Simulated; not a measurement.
System: Pt.

The calculation's input:

```
crystal:
  lattice:
    - [0.0, 1.9440538137, 1.7181547606]
    - [1.9440538137, 0.0, 1.7181547606]
    - [1.9440538137, 1.9440538137, 0.0]
  atoms:
    - { symbol: Pt, position: [0.0, 0.0, 0.0] }
basis:
  ecutwfc: 420
kpoints:
  mp_grid: { grid: [22, 22, 22] }
hamiltonian:
  xc: lda
scf:
  occupations: { method: gaussian, width: 0.15 }
output:
  forces: true
  stress: true
  eigenvalues: true
  write_density: true
  write_potential: true
  elf: true
  volumetric_format: npy
```

Run with:

```sh
dft run input.yaml --threads 1 --pin off --max-ram 2048MiB --backend cpu --events-out ev --progress --plain --runs-dir out
```

Below, planes, directions and counts refer to the conventional cell (a = 2.75 Å, b = 2.75 Å, c = 3.44 Å, α = 90.00°, β = 90.00°, γ = 90.00°).

Space group I4/mmm; computed pressure about 57 GPa in this cell.

The calculation used DFT LDA, scalar-relativistic, plane waves, PAW.

What can the converged valence pseudo-density and electron localisation function tell about the bonding?

Answer. Pt–Pt (2.59 Å): ρ at the midpoint is about 0.52 e/Å³; the ELF is about 0.30 at the midpoint (no shared electron pair shows on this line).
Pt–Pt (2.75 Å): ρ is about 0.41 e/Å³ halfway; the ELF is about 0.25 at the midpoint; no shared electron pair shows on this line.

Does the calculation make it a metal, or give it a gap?

Answer. It has no gap at the Fermi level in this calculation.

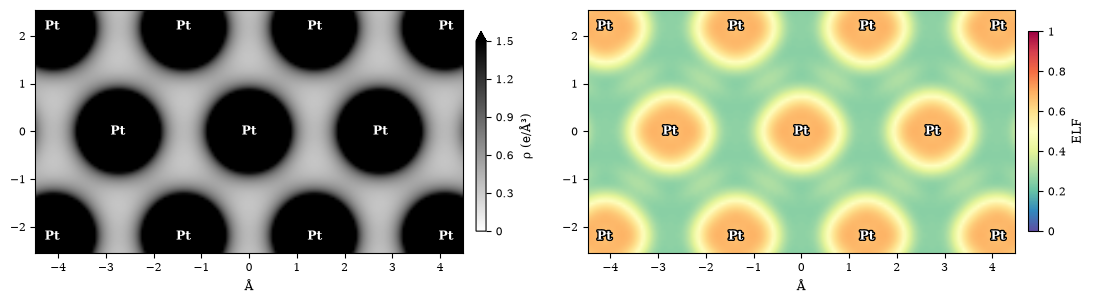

Computed valence pseudo-density and electron localisation function on the (011) plane of the conventional cell, in this order. 

The LDA single point behind this took 4 s (wall time) on one thread of AMD EPYC 9R45 (Zen 5), with a peak memory of 0.43 GiB. The host was shared with other jobs. The program was a development build.
